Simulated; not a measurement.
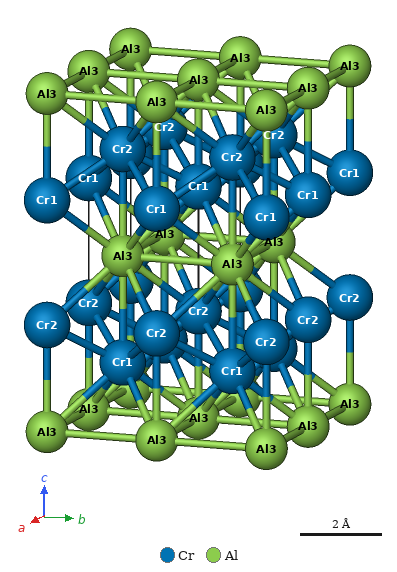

Solid AlCr2 (set up in I4/mmm), before the relaxation. The picture is a ball-and-stick view of the conventional cell (2 times the calculation's cell), repeated 2 × 2 × 1 with one cell outlined, seen slightly off an axis. Lengths and directions refer to the drawn axes.

The run lets cell and atoms move.

Theory: Kohn-Sham DFT of a periodic cell, LDA, built-in PAW.

The input:
```yaml
crystal:
  lattice:
    - [-1.465389668, 1.465389668, 4.3128422586]
    - [1.465389668, -1.465389668, 4.3128422586]
    - [1.465389668, 1.465389668, -4.3128422586]
  atoms:
    - { symbol: Cr, position: [0.68450727, 0.68450727, 0.0], spin: 3.0 }
    - { symbol: Cr, position: [0.31549273, 0.31549273, 0.0], spin: 3.0 }
    - { symbol: Al, position: [0.0, 0.0, 0.0] }
hamiltonian:
  xc: lda
  pseudopotentials: { kind: paw }
magnetization:
  spin_polarized: true
kpoints:
  mp_grid: { grid: [13, 13, 13] }
scf:
  occupations: { method: fermi_dirac, width: 0.05 }
output:
  forces: true
  stress: true
  write_density: true
  write_potential: true
  elf: true
  volumetric_format: npy
relax:
  f_tol: 0.01
  max_steps: 40
  cell: { stress_tol: 0.05 }
```

Command:
```bash
dft run input.yaml --threads 2 --pin off --max-ram 5632MiB --backend cpu --events-out ev --progress --plain --runs-dir out
```

**What does the optimiser find from here?**

No atom moves by more than 0.005 Å relative to the cell. Cell: a = b 2.931 → 2.894 Å (−1.3 %), c 8.626 → 8.501 Å (−1.4 %). Volume −3.9 %. Near-neighbour distances that change, for instance: Cr1–Al3 2.721 → 2.679 Å, Al3–Al3 2.931 → 2.894 Å, Cr1–Cr2 2.360 → 2.327 Å, Cr1–Al3 (another image) 2.613 → 2.580 Å. The space group stays I4/mmm (No. 139). The energy falls by 13.3 meV per atom in 3 accepted moves (4 points after the start). The largest force component goes from 0.33 to 0.0049 eV/Å. Pressure: −8.27 GPa at the start and −0.02 GPa at the end. The SCF was repeated once at an unchanged geometry on a basis and grid sized afresh for the cell, which shifted the energy by 0.3 meV per atom at most. The program noted that the starting moments weren't kept. The run took 40 s on 2 threads of Intel(R) Xeon(R) Platinum 8488C (Sapphire Rapids), on a shared host, peak memory 0.69 GiB.

The end point in the same view:

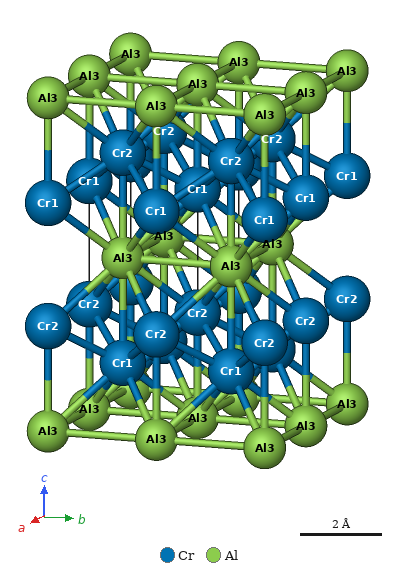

Limits of the set-up: only the magnetic order of this start and cell was tried (total moment 0.0 μB per cell).
